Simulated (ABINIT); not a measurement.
Single-point calculation, with input and output: TiSi₂

- system: TiSi₂ (Immm, 3 atoms in the cell)
- method: Kohn-Sham DFT of a periodic cell, PBEsol, PseudoDojo NC SR PBEsol v0.4.1 standard, no spin polarisation (ABINIT 10.8.3)

The structure derives from a Materials Project entry.

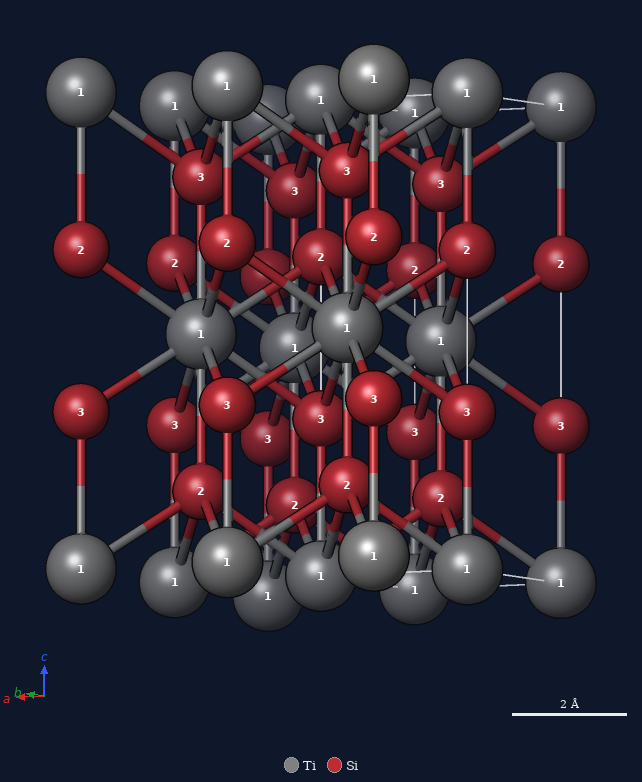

*The input geometry (ball-and-stick view of the cell 2 times as large as that of the calculation, set on its symmetry axes, repeated 2 × 2 × 1, seen at an oblique angle; atoms are numbered from 1 in the order of the input). An atom can appear more than once, as a periodic image.*

Input file
```
# Pseudopotentials
pp_dirpath "./"
pseudos "Ti.upf, Si.upf"

# Structure
acell 9.0317016663 9.0317016663 9.0317016663
rprim
    -0.3081727895     0.3582333551     0.8813049388
     0.3081727895    -0.3582333551     0.8813049388
     0.3081727895     0.3582333551    -0.8813049388
ntypat 2
znucl 22 14
natom 3
typat 1 2 2
xcart
     0.0000000000     0.0000000000     0.0000000000
     0.0000000000     0.0000000000     5.6448483049
     0.0000000000     0.0000000000     2.7793176951 Angstrom
chkprim 0
chksymtnons 0
tolsym 1.0e-6

# Plane-wave basis
ecut 38.0

# k points
kptopt 1
ngkpt 9 9 9
nshiftk 1
shiftk 0.0 0.0 0.0

# Exchange and correlation
ixc -116133

# Bands and occupations
nband 14
occopt 3
tsmear 0.05 eV

# SCF cycle
nstep 100
tolvrs 1.0e-10

# Output
iomode 3
prtwf 0
prtden 0
prteig 0
prtebands 0
enunit 1
```

Machine: 4 threads of Arm Neoverse V2, 112 GiB of memory available, shared host.

Launch command:
```bash
mpirun --bind-to none -np 4 abinit run.abi > log 2>&1
```

Output
```
.Version 10.8.3 of ABINIT
 Symmetries : space group Im m m (# 71); Bravais oI (body-center ortho.)
================================================================================
 Values of the parameters that define the memory need of the present run
     intxc =       0    ionmov =       0      iscf =       7    lmnmax =       6
     lnmax =       6     mgfft =      54  mpssoang =       3    mqgrid =    3001
     natom =       3  nloc_mem =       1    nspden =       1   nspinor =       1
    nsppol =       1      nsym =       8    n1xccc =    2501    ntypat =       2
    occopt =       3   xclevel =       2
       mpw =        3247          nfft =      157464          nkpt =         125
================================================================================
================================================================================

--------------------------------------------------------------------------------
------------- Echo of variables that govern the present computation ------------
--------------------------------------------------------------------------------
 -outvars: echo values of preprocessed input variables --------
            acell      9.0317016663E+00  9.0317016663E+00  9.0317016663E+00 Bohr
              amu      4.78800000E+01  2.80855000E+01
          chkprim           0
      chksymtnons           0
             ecut      3.80000000E+01 Hartree
           enunit           1
                       outvar_i_n : Printing only first  50 k-points.
              ixc     -116133
                       outvar_i_n : Printing only first  50 k-points.
         kptrlatt        9    0    0      0    9    0      0    0    9
          kptrlen      5.00998445E+01
            natom           3
            nband          14
            ngfft          54      54      54
             nkpt         125
            nstep         100
             nsym           8
           ntypat           2
                       prtocc : prtvol=0, do not print more k-points.
           occopt           3
           prtden           0
        prtebands           0
           prteig           0
            prtwf           0
            rprim     -3.0817278950E-01  3.5823335510E-01  8.8130493880E-01
                       3.0817278950E-01 -3.5823335510E-01  8.8130493880E-01
                       3.0817278950E-01  3.5823335510E-01 -8.8130493880E-01
          spgroup          71
           tolsym      1.00000000E-06
           tolvrs      1.00000000E-10
           tsmear      1.83746611E-03 Hartree
            typat      1  2  2
                       outvars : Printing only first  50 k-points.
           xangst      0.0000000000E+00  0.0000000000E+00  0.0000000000E+00
                      -9.9195341888E-18  1.3643122620E-17  5.6448483021E+00
                       9.9195341888E-18 -1.3643122620E-17  2.7793176923E+00
            xcart      0.0000000000E+00  0.0000000000E+00  0.0000000000E+00
                      -1.8745202913E-17  2.5781765254E-17  1.0667217313E+01
                       1.8745202913E-17 -2.5781765254E-17  5.2521492553E+00
             xred      0.0000000000E+00  0.0000000000E+00  0.0000000000E+00
                       6.7007800011E-01  6.7007800011E-01  0.0000000000E+00
                       3.2992199989E-01  3.2992199989E-01  0.0000000000E+00
            znucl       22.00000   14.00000

================================================================================

 chkinp: Checking input parameters for consistency.

================================================================================
== DATASET  1 ==================================================================

--- !DatasetInfo
iteration_state: {dtset: 1, }
dimensions: {natom: 3, nkpt: 125, mband: 14, nsppol: 1, nspinor: 1, nspden: 1, mpw: 3247, }
cutoff_energies: {ecut:  38.0, pawecutdg:  -1.0, }
electrons: {nelect:   2.00000000E+01, charge:   0.00000000E+00, occopt:   3.00000000E+00, tsmear:   1.83746611E-03, }
meta: {optdriver: 0, ionmov: 0, optcell: 0, iscf: 7, paral_kgb: 0, }
...

 Real(R)+Recip(G) space primitive vectors, cartesian coordinates (Bohr,Bohr^-1):
 R(1)= -2.7833247  3.2354568  7.9596833  G(1)=  0.0000000  0.1545377  0.0628166
 R(2)=  2.7833247 -3.2354568  7.9596833  G(2)=  0.1796413  0.0000000  0.0628166
 R(3)=  2.7833247  3.2354568 -7.9596833  G(3)=  0.1796413  0.1545377  0.0000000
 Unit cell volume ucvol=  2.8671820E+02 bohr^3
 Angles (23,13,12)=  1.44101702E+02  1.38016520E+02  5.63996395E+01 degrees

 getcut: wavevector=  0.0000  0.0000  0.0000  ngfft=  54  54  54
         ecut(hartree)=     38.000   => boxcut(ratio)=   2.15468

--- Pseudopotential description ------------------------------------------------
- pspini: atom type   1  psp file is ./Ti.upf
12 -116133 2 -1 1586                          pspcod,pspxc,lmax,lloc,mmax
     nproj     2     2     2

- pspini: atom type   2  psp file is ./Si.upf
12 -116133 2 -1 1510                          pspcod,pspxc,lmax,lloc,mmax
     nproj     2     2     2

   6.09971500E+02                                ecore*ucvol(ha*bohr**3)
--------------------------------------------------------------------------------

================================================================================

--- !BeginCycle
iteration_state: {dtset: 1, }
solver: {iscf: 7, nstep: 100, nline: 4, wfoptalg: 0, }
tolerances: {tolvrs: 1.00E-10, }
...

     iter   Etot(hartree)      deltaE(h)  residm     vres2
 ETOT  1  -67.704119881271    -6.770E+01 1.109E-01 3.126E+02
 ETOT  2  -67.461585228477     2.425E-01 1.093E-01 5.219E+03
 ETOT  3  -67.796414608421    -3.348E-01 1.791E-02 3.229E+02
 ETOT  4  -67.818781485506    -2.237E-02 1.796E-02 1.611E+00
 ETOT  5  -67.818990028177    -2.085E-04 1.272E-02 1.830E-02
 ETOT  6  -67.818999316800    -9.289E-06 6.522E-03 2.225E-02
 ETOT  7  -67.819001426984    -2.110E-06 2.073E-03 2.599E-03
 ETOT  8  -67.819001632715    -2.057E-07 3.769E-03 1.160E-03
 ETOT  9  -67.819001719814    -8.710E-08 2.050E-03 1.213E-05
 ETOT 10  -67.819001722788    -2.975E-09 3.143E-03 6.763E-07
 ETOT 11  -67.819001723203    -4.148E-10 1.546E-03 1.018E-07
 ETOT 12  -67.819001723275    -7.195E-11 1.478E-03 3.899E-09
 ETOT 13  -67.819001723285    -9.919E-12 1.390E-03 4.400E-12

 At SCF step   13       vres2   =  4.40E-12 < tolvrs=  1.00E-10 =>converged.

 Cartesian components of stress tensor (hartree/bohr^3)
  sigma(1 1)=  1.14638511E-04  sigma(3 2)=  0.00000000E+00
  sigma(2 2)=  1.15789791E-04  sigma(3 1)=  0.00000000E+00
  sigma(3 3)=  1.55068605E-04  sigma(2 1)=  0.00000000E+00

--- !ResultsGS
iteration_state: {dtset: 1, }
comment   : Summary of ground state results
lattice_vectors:
- [ -2.7833247,   3.2354568,   7.9596833, ]
- [  2.7833247,  -3.2354568,   7.9596833, ]
- [  2.7833247,   3.2354568,  -7.9596833, ]
lattice_lengths: [   9.03170,    9.03170,    9.03170, ]
lattice_angles: [144.102, 138.017,  56.400, ] # degrees, (23, 13, 12)
lattice_volume:   2.8671820E+02
convergence: {deltae: -9.919E-12, res2:  4.400E-12, residm:  1.390E-03, diffor: null, }
etotal    :  -6.78190017E+01
entropy   :   0.00000000E+00
fermie    :   3.47634010E-01
cartesian_stress_tensor: # hartree/bohr^3
- [  1.14638511E-04,   0.00000000E+00,   0.00000000E+00, ]
- [  0.00000000E+00,   1.15789791E-04,   0.00000000E+00, ]
- [  0.00000000E+00,   0.00000000E+00,   1.55068605E-04, ]
pressure_GPa:  -3.7806E+00
xred      :
- [  0.0000E+00,   0.0000E+00,   0.0000E+00, Ti]
- [  6.7008E-01,   6.7008E-01,   0.0000E+00, Si]
- [  3.2992E-01,   3.2992E-01,   0.0000E+00, Si]
cartesian_forces: # hartree/bohr
- [  3.15958347E-20,   8.93600496E-20,  -0.00000000E+00, ]
- [  2.92797032E-19,   2.76149783E-19,  -1.17423796E-03, ]
- [ -3.24392867E-19,  -3.65509832E-19,   1.17423796E-03, ]
force_length_stats: {min:   9.47814077E-20, max:   1.17423796E-03, mean:   7.82825305E-04, }
...

 Integrated electronic density in atomic spheres:
 ------------------------------------------------
 Atom  Sphere_radius  Integrated_density
    1        2.00000          9.57335421
    2        2.00000          1.72441604
    3        2.00000          1.72441604
================================================================================

 ----iterations are completed or convergence reached----

 Mean square residual over all n,k,spin=   57.277E-07; max=  13.899E-04
 reduced coordinates (array xred) for    3 atoms
       0.000000000000      0.000000000000      0.000000000000
       0.670078000108      0.670078000108      0.000000000000
       0.329921999892      0.329921999892      0.000000000000
 rms dE/dt=  7.6314E-03; max dE/dt=  9.3466E-03; dE/dt below (all hartree)
    1       0.000000000000      0.000000000000      0.000000000000
    2       0.009346562248      0.009346562248     -0.009346562248
    3      -0.009346562248     -0.009346562248      0.009346562248

 cartesian coordinates (angstrom) at end:
    1      0.00000000000000     0.00000000000000     0.00000000000000
    2     -0.00000000000000     0.00000000000000     5.64484830208814
    3      0.00000000000000    -0.00000000000000     2.77931769228814

 cartesian forces (hartree/bohr) at end:
    1      0.00000000000000     0.00000000000000    -0.00000000000000
    2      0.00000000000000     0.00000000000000    -0.00117423795823
    3     -0.00000000000000    -0.00000000000000     0.00117423795823
 frms,max,avg= 5.5354108E-04 1.1742380E-03   0.000E+00  0.000E+00  0.000E+00 h/b

 cartesian forces (eV/Angstrom) at end:
    1      0.00000000000000     0.00000000000000    -0.00000000000000
    2      0.00000000000000     0.00000000000000    -0.06038174356238
    3     -0.00000000000000    -0.00000000000000     0.06038174356238
 frms,max,avg= 2.8464227E-02 6.0381744E-02   0.000E+00  0.000E+00  0.000E+00 e/A
 length scales=  9.031701666300  9.031701666300  9.031701666300 bohr
              =  4.779370694238  4.779370694238  4.779370694238 angstroms
 Fermi (or HOMO) energy (eV) =   9.45960   Average Vxc (eV)= -11.68872
 Eigenvalues (   eV  ) for nkpt= 125  k points:
 kpt#   1, nband= 14, wtk=  0.00137, kpt=  0.0000  0.0000  0.0000 (reduced coord)
 -46.55611  -22.99901  -22.97618  -22.72981   -3.10077    4.70663    5.32162    7.30916
   8.82813   10.21236   11.48870   11.86886   12.59135   13.30516
 prteigrs : prtvol=0 or 1, do not print more k-points.

--- !EnergyTerms
iteration_state     : {dtset: 1, }
comment             : Components of total free energy in Hartree
kinetic             :  2.67301460974160E+01
hartree             :  1.62592669071050E+01
xc                  : -1.18495025487738E+01
Ewald energy        : -4.87753052886561E+01
psp_core            :  2.12742514442857E+00
local_psp           : -5.39421199240835E+01
non_local_psp       :  1.63146334380083E+00
internal            : -6.78186262687630E+01
'-kT*entropy'       : -3.75454522154966E-04
total_energy        : -6.78190017232851E+01
total_energy_eV     : -1.84544905070916E+03
band_energy         : -6.15772709491174E+00
...

 Cartesian components of stress tensor (hartree/bohr^3)
  sigma(1 1)=  1.14638511E-04  sigma(3 2)=  0.00000000E+00
  sigma(2 2)=  1.15789791E-04  sigma(3 1)=  0.00000000E+00
  sigma(3 3)=  1.55068605E-04  sigma(2 1)=  0.00000000E+00

-Cartesian components of stress tensor (GPa)         [Pressure= -3.7806E+00 GPa]
- sigma(1 1)=  3.37278144E+00  sigma(3 2)=  0.00000000E+00
- sigma(2 2)=  3.40665326E+00  sigma(3 1)=  0.00000000E+00
- sigma(3 3)=  4.56227588E+00  sigma(2 1)=  0.00000000E+00

== END DATASET(S) ==============================================================
================================================================================

 -outvars: echo values of variables after computation  --------
            acell      9.0317016663E+00  9.0317016663E+00  9.0317016663E+00 Bohr
           etotal     -6.7819001723E+01
            fcart      3.1595834747E-20  8.9360049625E-20 -0.0000000000E+00
                       2.9279703205E-19  2.7614978269E-19 -1.1742379582E-03
                      -3.2439286680E-19 -3.6550983232E-19  1.1742379582E-03
            rprim     -3.0817278950E-01  3.5823335510E-01  8.8130493880E-01
                       3.0817278950E-01 -3.5823335510E-01  8.8130493880E-01
                       3.0817278950E-01  3.5823335510E-01 -8.8130493880E-01
           strten      1.1463851090E-04  1.1578979078E-04  1.5506860541E-04
                       0.0000000000E+00  0.0000000000E+00  0.0000000000E+00
           xangst      0.0000000000E+00  0.0000000000E+00  0.0000000000E+00
                      -9.9195341888E-18  1.3643122620E-17  5.6448483021E+00
                       9.9195341888E-18 -1.3643122620E-17  2.7793176923E+00
             xred      0.0000000000E+00  0.0000000000E+00  0.0000000000E+00
                       6.7007800011E-01  6.7007800011E-01  0.0000000000E+00
                       3.2992199989E-01  3.2992199989E-01  0.0000000000E+00
 Calculation completed.
```

Key numbers

| quantity | value |
| --- | --- |
| outcome | converged |
| space group (tolerance 0.01 Å) | Immm (71) |
| electrons treated | 20 |
| free energy | −1845.4491 eV |
| gap on the k-point mesh | none (metallic) |
| pressure | −3.78 GPa |
| largest force (length of the vector) | 0.060 eV/Å |
| wall time | 95 s (CPU time 6.2 min) |
| peak memory | 0.48 GiB |
